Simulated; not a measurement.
MgAl15P16 (cell with a defect)

Input file:

```
crystal:
  lattice:
    - [5.5073398859, 5.5073398859, -5.5073398859]
    - [-5.5073398859, -5.5073398859, -5.5073398859]
    - [-5.5073398859, 5.5073398859, 5.5073398859]
  atoms:
    - { symbol: Mg, position: [0.2526520705, -0.007564565, 0.7493064432], spin: 0.2 }
    - { symbol: Al, position: [0.5, 0.75, 0.75] }
    - { symbol: Al, position: [0.75, 0.5, 0.75] }
    - { symbol: Al, position: [0.75, 0.0, 0.25] }
    - { symbol: Al, position: [0.0, 1.0, 0.0] }
    - { symbol: Al, position: [0.25, 0.75, 0.0] }
    - { symbol: Al, position: [0.5, 0.5, 0.0] }
    - { symbol: Al, position: [0.75, 0.25, 0.0] }
    - { symbol: Al, position: [0.0, 0.25, 0.75] }
    - { symbol: Al, position: [0.5, 0.0, 0.5] }
    - { symbol: Al, position: [0.75, 0.75, 0.5] }
    - { symbol: Al, position: [0.0, 0.75, 0.25] }
    - { symbol: Al, position: [0.25, 0.5, 0.25] }
    - { symbol: Al, position: [0.5, 0.25, 0.25] }
    - { symbol: Al, position: [0.0, 0.5, 0.5] }
    - { symbol: Al, position: [0.25, 0.25, 0.5] }
    - { symbol: P, position: [0.2583589314, 1.0095205905, 0.0114745147], spin: 0.2 }
    - { symbol: P, position: [0.5, 0.75, 0.0] }
    - { symbol: P, position: [0.75, 0.5, 0.0] }
    - { symbol: P, position: [0.75, 0.0, 0.5] }
    - { symbol: P, position: [0.0, 1.0, 0.25] }
    - { symbol: P, position: [0.25, 0.75, 0.25] }
    - { symbol: P, position: [0.5, 0.5, 0.25] }
    - { symbol: P, position: [0.75, 0.25, 0.25] }
    - { symbol: P, position: [0.0, 0.25, 0.0] }
    - { symbol: P, position: [0.5004077599, 1.0067107466, 0.7492976706], spin: 0.2 }
    - { symbol: P, position: [0.75, 0.75, 0.75] }
    - { symbol: P, position: [-0.0036962637, 0.7501718677, 0.4978317914], spin: 0.2 }
    - { symbol: P, position: [0.25, 0.5, 0.5] }
    - { symbol: P, position: [0.5, 0.25, 0.5] }
    - { symbol: P, position: [0.0, 0.5, 0.75] }
    - { symbol: P, position: [0.245580185, 0.2505304643, 0.7561558058], spin: 0.2 }
  host:
    lattice:
      - [0.0, 2.7536699429, 2.7536699429]
      - [2.7536699429, 0.0, 2.7536699429]
      - [2.7536699429, 2.7536699429, 0.0]
    atoms:
      - { symbol: Al, position: [0.0, 0.0, 0.0] }
      - { symbol: P, position: [0.75, 0.75, 0.75] }
basis:
  ecutwfc: 420
  xc_grid: 2
kpoints:
  mp_grid: { grid: [2, 2, 2], shift: [0.5, 0.5, 0.5] }
hamiltonian:
  xc: pbe
scf:
  occupations: { method: gaussian, width: 0.01 }
output:
  forces: true
  stress: false
  eigenvalues: true
  populations: true
  charged_corrections:
    defect_position: [0.25, 0.0, 0.75]
    epsilon: [[10.3826, 0.0, 0.0], [0.0, 10.3826, 0.0], [0.0, 0.0, 10.3826]]
  write_density: true
  write_potential: true
  elf: true
  volumetric_format: npy
magnetization:
  spin_polarized: true
relax:
  adjacent_minimum: "off"
  f_tol: 0.025
  max_steps: 45
```

Command:

```sh
dft run input.yaml --threads 4 --pin off --max-ram 10240MiB --backend cpu --events-out ev --progress --plain --runs-dir out
```

The fields are those of the run's last geometry, not of the input's.

Spin-polarised.

Theory: DFT PBE, scalar-relativistic, plane waves, PAW.

Q: Predict the valence pseudo-density and electron localisation function between the atoms.

A: Al–P (2.36 Å): the density is about 0.52 e/Å³ at the midpoint; the ELF peaks at about 0.95 between the atoms.
Mg–P (2.51 Å): ρ at the midpoint is about 0.35 e/Å³; the ELF peaks at about 0.95 in the valence shell of P, 1.0 Å from its nucleus, and is about 0.85 at the midpoint.

Q: Does the calculation make it a metal, or give it a gap?

A: It has no gap at the Fermi level at this level of theory.

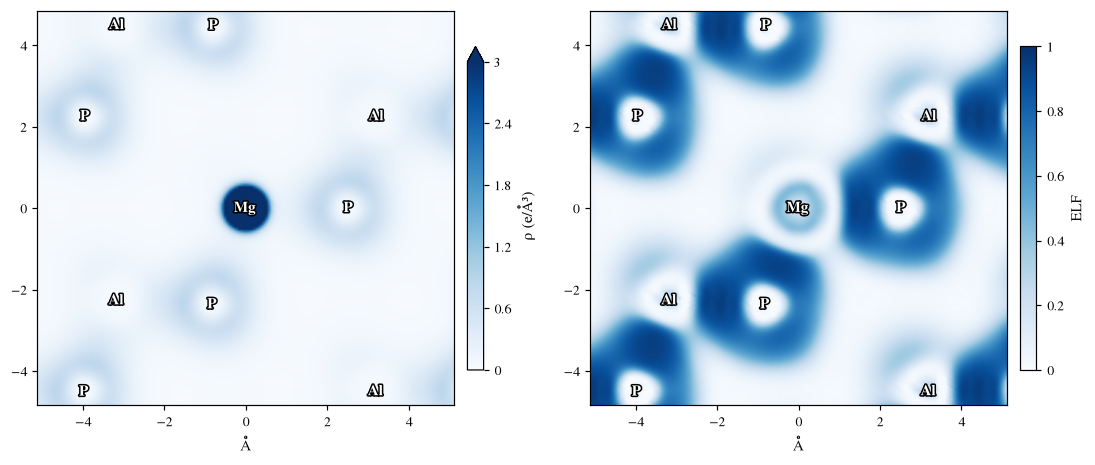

Computed valence pseudo-density and electron localisation function on the (011̄) plane of the calculation cell, in this order. 

Time and hardware: the PBE relaxation behind this (32 atoms in its input) needed 68 s of wall time on 4 threads of Intel Xeon Platinum 8488C (Sapphire Rapids), with a peak memory of 1.8 GiB. The machine was shared, so the time is rough. The program was a development build.
